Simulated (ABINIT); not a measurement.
## Run report: MgS, phonons q calculation (part 1 of 3)

System: MgS (Fm-3m, 2 atoms in the cell).
Method: Kohn-Sham DFT of a periodic cell, PBE, SG15 NC PBE v1.2, no spin polarisation (ABINIT 10.8.3).

The structure derives from an entry of the Crystallography Open Database.

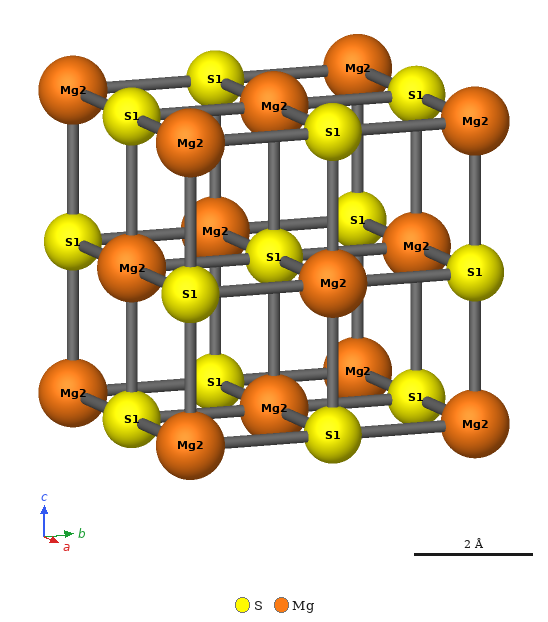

Figure 1. The structure (ball-and-stick view of the cell 4 times as large as that of the calculation, set on its symmetry axes, seen slightly off an axis; atoms are numbered from 1 in the order of the input). An atom can appear more than once, as a periodic image. Near neighbours in the periodic cell (some may lie outside the picture): S has 6 Mg at 2.61 Å; Mg has 6 S at 2.61 Å.

### Input
```
# Datasets
ndtset 3

# Pseudopotentials
pp_dirpath "./"
pseudos "S_ONCV_PBE-1.2.upf, Mg_ONCV_PBE-1.2.upf"

# Structure
acell 3*1.0 Angstrom
rprim
     0.0000000000     2.6144140400     2.6144140400
     2.6144140400     0.0000000000     2.6144140400
     2.6144140400     2.6144140400     0.0000000000
ntypat 2
znucl 16 12
natom 2
typat 1 2
chkprim 0
chksymtnons 0
tolsym 1.0e-6
xred
            1/2            1/2            1/2
            0.0            0.0            0.0

# Plane-wave basis
ecut 42.0
ecutsm 0.5

# k points
ngkpt 4 4 4
nshiftk 4
shiftk
     0.5000000000     0.5000000000     0.5000000000
     0.5000000000     0.0000000000     0.0000000000
     0.0000000000     0.5000000000     0.0000000000
     0.0000000000     0.0000000000     0.5000000000

# Exchange and correlation
ixc 11

# Bands and occupations
nband 8
occopt 1

# SCF cycle
nstep 80
diemac 6.0

# Output
prteig 0
prtebands 0
prtwf 0
prtden 0
prtpot 0

# Dataset 1: ground state
kptopt1 1
tolvrs1 1.0e-15
prtwf1 1

# Dataset 2: atomic displacements at q = 0.5 0.0 0.5
rfphon2 1
rfatpol2 1 2
rfdir2 1 1 1
getwfk2 1
kptopt2 3
nqpt2 1
qpt2 1/2 0.0 1/2
tolvrs2 1.0e-8

# Dataset 3: atomic displacements at q = 0.5 0.25 0.75
rfphon3 1
rfatpol3 1 2
rfdir3 1 1 1
getwfk3 1
kptopt3 3
nqpt3 1
qpt3 1/2 1/4 3/4
tolvrs3 1.0e-8
```

Launch command:
```bash
mpirun --bind-to none -np 4 abinit run.abi > log 2>&1
```

### The program's output
```
.Version 10.8.3 of ABINIT
 DATASET    1 : space group Fm -3 m (#225); Bravais cF (face-center cubic)
================================================================================
 Values of the parameters that define the memory need for DATASET  1.
     intxc =       0    ionmov =       0      iscf =       7    lmnmax =       4
     lnmax =       4     mgfft =      45  mpssoang =       2    mqgrid =    3001
     natom =       2  nloc_mem =       1    nspden =       1   nspinor =       1
    nsppol =       1      nsym =      48    n1xccc =       0    ntypat =       2
    occopt =       1   xclevel =       2
       mpw =        3143          nfft =       91125          nkpt =          10
================================================================================
================================================================================

 DATASET    2 : space group Fm -3 m (#225); Bravais cF (face-center cubic)
================================================================================
 Values of the parameters that define the memory need for DATASET  2 (RF).
     intxc =       0      iscf =       7    lmnmax =       4     lnmax =       4
     mgfft =      45  mpssoang =       2    mqgrid =    3001     natom =       2
  nloc_mem =       1    nspden =       1   nspinor =       1    nsppol =       1
      nsym =      48    n1xccc =       0    ntypat =       2    occopt =       1
   xclevel =       2
      nfft =       91125          nkpt =         256
================================================================================
================================================================================

 DATASET    3 : space group Fm -3 m (#225); Bravais cF (face-center cubic)
================================================================================
 Values of the parameters that define the memory need for DATASET  3 (RF).
     intxc =       0      iscf =       7    lmnmax =       4     lnmax =       4
     mgfft =      45  mpssoang =       2    mqgrid =    3001     natom =       2
  nloc_mem =       1    nspden =       1   nspinor =       1    nsppol =       1
      nsym =      48    n1xccc =       0    ntypat =       2    occopt =       1
   xclevel =       2
      nfft =       91125          nkpt =         256
================================================================================
================================================================================

--------------------------------------------------------------------------------
------------- Echo of variables that govern the present computation ------------
--------------------------------------------------------------------------------
 -outvars: echo values of preprocessed input variables --------
            acell      1.8897261259E+00  1.8897261259E+00  1.8897261259E+00 Bohr
              amu      3.20660000E+01  2.43050000E+01
          chkprim           0
      chksymtnons           0
           diemac      6.00000000E+00
             ecut      4.20000000E+01 Hartree
           ecutsm      5.00000000E-01 Hartree
           getwfk1          0
           getwfk2          1
           getwfk3          1
              ixc          11
           jdtset        1    2    3
                       outvar_i_n : Printing only first  50 k-points.
           kptopt1          1
           kptopt2          3
           kptopt3          3
         kptrlatt        4   -4    4     -4    4    4     -4   -4    4
          kptrlen      3.95242121E+01
            natom           2
            nband1          8
            nband2          8
            nband3          8
           ndtset           3
            ngfft          45      45      45
             nkpt1         10
             nkpt2        256
             nkpt3        256
             nqpt1          0
             nqpt2          1
             nqpt3          1
            nstep          80
             nsym          48
           ntypat           2
        optdriver1          0
        optdriver2          1
        optdriver3          1
           prtden           0
        prtebands           0
           prteig           0
            prtwf1          1
            prtwf2          0
            prtwf3          0
              qpt1     0.00000000E+00  0.00000000E+00  0.00000000E+00
              qpt2     5.00000000E-01  0.00000000E+00  5.00000000E-01
              qpt3     5.00000000E-01  2.50000000E-01  7.50000000E-01
           rfphon1          0
           rfphon2          1
           rfphon3          1
            rprim      0.0000000000E+00  2.6144140400E+00  2.6144140400E+00
                       2.6144140400E+00  0.0000000000E+00  2.6144140400E+00
                       2.6144140400E+00  2.6144140400E+00  0.0000000000E+00
           shiftk      5.00000000E-01  5.00000000E-01  5.00000000E-01
          spgroup         225
           tolsym      1.00000000E-06
           tolvrs1     1.00000000E-15
           tolvrs2     1.00000000E-08
           tolvrs3     1.00000000E-08
            typat      1  2
                       outvars : Printing only first  50 k-points.
           xangst      2.6144140400E+00  2.6144140400E+00  2.6144140400E+00
                       0.0000000000E+00  0.0000000000E+00  0.0000000000E+00
            xcart      4.9405265153E+00  4.9405265153E+00  4.9405265153E+00
                       0.0000000000E+00  0.0000000000E+00  0.0000000000E+00
             xred      5.0000000000E-01  5.0000000000E-01  5.0000000000E-01
                       0.0000000000E+00  0.0000000000E+00  0.0000000000E+00
            znucl       16.00000   12.00000

================================================================================

 chkinp: Checking input parameters for consistency, jdtset=   1.

 chkinp: Checking input parameters for consistency, jdtset=   2.

 chkinp: Checking input parameters for consistency, jdtset=   3.

================================================================================
== DATASET  1 ==================================================================

--- !DatasetInfo
iteration_state: {dtset: 1, }
dimensions: {natom: 2, nkpt: 10, mband: 8, nsppol: 1, nspinor: 1, nspden: 1, mpw: 3143, }
cutoff_energies: {ecut:  42.0, pawecutdg:  -1.0, }
electrons: {nelect:   1.60000000E+01, charge:   0.00000000E+00, occopt:   1.00000000E+00, tsmear:   1.00000000E-02, }
meta: {optdriver: 0, ionmov: 0, optcell: 0, iscf: 7, paral_kgb: 0, }
...

 Exchange-correlation functional for the present dataset will be:
  GGA: Perdew-Burke-Ernzerhof functional - ixc=11
  J.P.Perdew, K.Burke, M.Ernzerhof, PRL 77, 3865 (1996)

 Real(R)+Recip(G) space primitive vectors, cartesian coordinates (Bohr,Bohr^-1):
 R(1)=  0.0000000  4.9405265  4.9405265  G(1)= -0.1012038  0.1012038  0.1012038
 R(2)=  4.9405265  0.0000000  4.9405265  G(2)=  0.1012038 -0.1012038  0.1012038
 R(3)=  4.9405265  4.9405265  0.0000000  G(3)=  0.1012038  0.1012038 -0.1012038
 Unit cell volume ucvol=  2.4118467E+02 bohr^3
 Angles (23,13,12)=  6.00000000E+01  6.00000000E+01  6.00000000E+01 degrees

 getcut: wavevector=  0.0000  0.0000  0.0000  ngfft=  45  45  45
         ecut(hartree)=     42.000   => boxcut(ratio)=   2.15861

--- Pseudopotential description ------------------------------------------------
- pspini: atom type   1  psp file is ./S_ONCV_PBE-1.2.upf
  16.00000   6.00000  150415                  znucl, zion, pspdat
12 -101130 1 -1 602                           pspcod,pspxc,lmax,lloc,mmax
     nproj     2     2

- pspini: atom type   2  psp file is ./Mg_ONCV_PBE-1.2.upf
  12.00000  10.00000  150105                  znucl, zion, pspdat
12 -101130 1 -1 602                           pspcod,pspxc,lmax,lloc,mmax
     nproj     2     2

   1.58899911E+02                                ecore*ucvol(ha*bohr**3)
--------------------------------------------------------------------------------

================================================================================

--- !BeginCycle
iteration_state: {dtset: 1, }
solver: {iscf: 7, nstep: 80, nline: 4, wfoptalg: 0, }
tolerances: {tolvrs: 1.00E-15, }
...

     iter   Etot(hartree)      deltaE(h)  residm     vres2
 ETOT  1  -64.627143763001    -6.463E+01 7.872E-02 2.143E+02
 ETOT  2  -64.656351928209    -2.921E-02 1.125E-06 2.678E+01
 ETOT  3  -64.658653995439    -2.302E-03 2.027E-05 2.620E-01
 ETOT  4  -64.658663665311    -9.670E-06 7.875E-08 3.679E-03
 ETOT  5  -64.658663778310    -1.130E-07 2.714E-09 2.015E-04
 ETOT  6  -64.658663790634    -1.232E-08 2.455E-10 2.296E-06
 ETOT  7  -64.658663790797    -1.626E-10 4.119E-12 9.493E-08
 ETOT  8  -64.658663790804    -7.361E-12 5.150E-14 1.520E-09
 ETOT  9  -64.658663790812    -7.546E-12 6.647E-16 2.294E-12
 ETOT 10  -64.658663790806     5.883E-12 2.609E-18 1.288E-14
 ETOT 11  -64.658663790808    -2.331E-12 5.218E-21 1.019E-16

 At SCF step   11       vres2   =  1.02E-16 < tolvrs=  1.00E-15 =>converged.

 Cartesian components of stress tensor (hartree/bohr^3)
  sigma(1 1)=  3.23304373E-07  sigma(3 2)=  0.00000000E+00
  sigma(2 2)=  3.23304373E-07  sigma(3 1)=  0.00000000E+00
  sigma(3 3)=  3.23304373E-07  sigma(2 1)=  0.00000000E+00

--- !ResultsGS
iteration_state: {dtset: 1, }
comment   : Summary of ground state results
lattice_vectors:
- [  0.0000000,   4.9405265,   4.9405265, ]
- [  4.9405265,   0.0000000,   4.9405265, ]
- [  4.9405265,   4.9405265,   0.0000000, ]
lattice_lengths: [   6.98696,    6.98696,    6.98696, ]
lattice_angles: [ 60.000,  60.000,  60.000, ] # degrees, (23, 13, 12)
lattice_volume:   2.4118467E+02
convergence: {deltae: -2.331E-12, res2:  1.019E-16, residm:  5.218E-21, diffor: null, }
etotal    :  -6.46586638E+01
entropy   :   0.00000000E+00
fermie    :   1.96116711E-01
cartesian_stress_tensor: # hartree/bohr^3
- [  3.23304373E-07,   0.00000000E+00,   0.00000000E+00, ]
- [  0.00000000E+00,   3.23304373E-07,   0.00000000E+00, ]
- [  0.00000000E+00,   0.00000000E+00,   3.23304373E-07, ]
pressure_GPa:  -9.5119E-03
xred      :
- [  5.0000E-01,   5.0000E-01,   5.0000E-01,  S]
- [  0.0000E+00,   0.0000E+00,   0.0000E+00, Mg]
cartesian_forces: # hartree/bohr
- [ -0.00000000E+00,  -0.00000000E+00,  -0.00000000E+00, ]
- [ -0.00000000E+00,  -0.00000000E+00,  -0.00000000E+00, ]
force_length_stats: {min:   0.00000000E+00, max:   0.00000000E+00, mean:   0.00000000E+00, }
...

 Integrated electronic density in atomic spheres:
 ------------------------------------------------
 Atom  Sphere_radius  Integrated_density
    1        2.00000          3.98624315
    2        2.00000          8.25892766
================================================================================

 ----iterations are completed or convergence reached----

 Mean square residual over all n,k,spin=   10.483E-22; max=  52.177E-22
 reduced coordinates (array xred) for    2 atoms
       0.500000000000      0.500000000000      0.500000000000
       0.000000000000      0.000000000000      0.000000000000
 rms dE/dt=  0.0000E+00; max dE/dt=  0.0000E+00; dE/dt below (all hartree)
    1       0.000000000000      0.000000000000      0.000000000000
    2       0.000000000000      0.000000000000      0.000000000000

 cartesian coordinates (angstrom) at end:
    1      2.61441404000000     2.61441404000000     2.61441404000000
    2      0.00000000000000     0.00000000000000     0.00000000000000

 cartesian forces (hartree/bohr) at end:
    1     -0.00000000000000    -0.00000000000000    -0.00000000000000
    2     -0.00000000000000    -0.00000000000000    -0.00000000000000
 frms,max,avg= 0.0000000E+00 0.0000000E+00   0.000E+00  0.000E+00  0.000E+00 h/b

 cartesian forces (eV/Angstrom) at end:
    1     -0.00000000000000    -0.00000000000000    -0.00000000000000
    2     -0.00000000000000    -0.00000000000000    -0.00000000000000
 frms,max,avg= 0.0000000E+00 0.0000000E+00   0.000E+00  0.000E+00  0.000E+00 e/A
 length scales=  1.889726125908  1.889726125908  1.889726125908 bohr
              =  1.000000000000  1.000000000000  1.000000000000 angstroms
 Fermi (or HOMO) energy (hartree) =   0.19612   Average Vxc (hartree)=  -0.36238
 Eigenvalues (hartree) for nkpt=  10  k points:
 kpt#   1, nband=  8, wtk=  0.09375, kpt= -0.1250 -0.2500  0.0000 (reduced coord)
  -2.54895   -1.32609   -1.32602   -1.32602   -0.24392    0.11558    0.17790    0.17990
 prteigrs : prtvol=0 or 1, do not print more k-points.

--- !EnergyTerms
iteration_state     : {dtset: 1, }
comment             : Components of total free energy in Hartree
kinetic             :  2.85802394619953E+01
hartree             :  1.71673349769263E+01
xc                  : -9.26500414820181E+00
Ewald energy        : -3.81694737352844E+01
psp_core            :  6.58830893793499E-01
local_psp           : -5.71712717752779E+01
non_local_psp       : -6.45931946475910E+00
total_energy        : -6.46586637908080E+01
total_energy_eV     : -1.75945187456070E+03
band_energy         : -1.27589005402235E+01
...

 Cartesian components of stress tensor (hartree/bohr^3)
  sigma(1 1)=  3.23304373E-07  sigma(3 2)=  0.00000000E+00
  sigma(2 2)=  3.23304373E-07  sigma(3 1)=  0.00000000E+00
  sigma(3 3)=  3.23304373E-07  sigma(2 1)=  0.00000000E+00

-Cartesian components of stress tensor (GPa)         [Pressure= -9.5119E-03 GPa]
- sigma(1 1)=  9.51194306E-03  sigma(3 2)=  0.00000000E+00
- sigma(2 2)=  9.51194306E-03  sigma(3 1)=  0.00000000E+00
- sigma(3 3)=  9.51194306E-03  sigma(2 1)=  0.00000000E+00

================================================================================
== DATASET  2 ==================================================================

--- !DatasetInfo
iteration_state: {dtset: 2, }
dimensions: {natom: 2, nkpt: 256, mband: 8, nsppol: 1, nspinor: 1, nspden: 1, mpw: 3143, }
cutoff_energies: {ecut:  42.0, pawecutdg:  -1.0, }
electrons: {nelect:   1.60000000E+01, charge:   0.00000000E+00, occopt:   1.00000000E+00, tsmear:   1.00000000E-02, }
meta: {optdriver: 1, rfphon: 1, }
...

 mkfilename : getwfk/=0, take file _WFK from output of DATASET   1.

 Exchange-correlation functional for the present dataset will be:
  GGA: Perdew-Burke-Ernzerhof functional - ixc=11
  J.P.Perdew, K.Burke, M.Ernzerhof, PRL 77, 3865 (1996)

 Real(R)+Recip(G) space primitive vectors, cartesian coordinates (Bohr,Bohr^-1):
 R(1)=  0.0000000  4.9405265  4.9405265  G(1)= -0.1012038  0.1012038  0.1012038
 R(2)=  4.9405265  0.0000000  4.9405265  G(2)=  0.1012038 -0.1012038  0.1012038
 R(3)=  4.9405265  4.9405265  0.0000000  G(3)=  0.1012038  0.1012038 -0.1012038
 Unit cell volume ucvol=  2.4118467E+02 bohr^3
 Angles (23,13,12)=  6.00000000E+01  6.00000000E+01  6.00000000E+01 degrees
 setup1 : take into account q-point for computing boxcut.

 getcut: wavevector=  0.5000  0.0000  0.5000  ngfft=  45  45  45
         ecut(hartree)=     42.000   => boxcut(ratio)=   2.11012
--------------------------------------------------------------------------------

 ==>  initialize data related to q vector <==

 The list of irreducible perturbations for this q vector is:
    1)    idir= 1    ipert=   1
    2)    idir= 2    ipert=   1
    3)    idir= 1    ipert=   2
    4)    idir= 2    ipert=   2

================================================================================

 The perturbation idir=   3  ipert=   1 is
 symmetric of a previously calculated perturbation.
 So, its SCF calculation is not needed.

 The perturbation idir=   3  ipert=   2 is
 symmetric of a previously calculated perturbation.
 So, its SCF calculation is not needed.

--------------------------------------------------------------------------------
 Perturbation wavevector (in red.coord.)   0.500000  0.000000  0.500000
 Perturbation : displacement of atom   1   along direction   1
 Found     2 symmetries that leave the perturbation invariant.
 symkpt : the number of k-points, thanks to the symmetries,
 is reduced to   128 .

--------------------------------------------------------------------------------
```
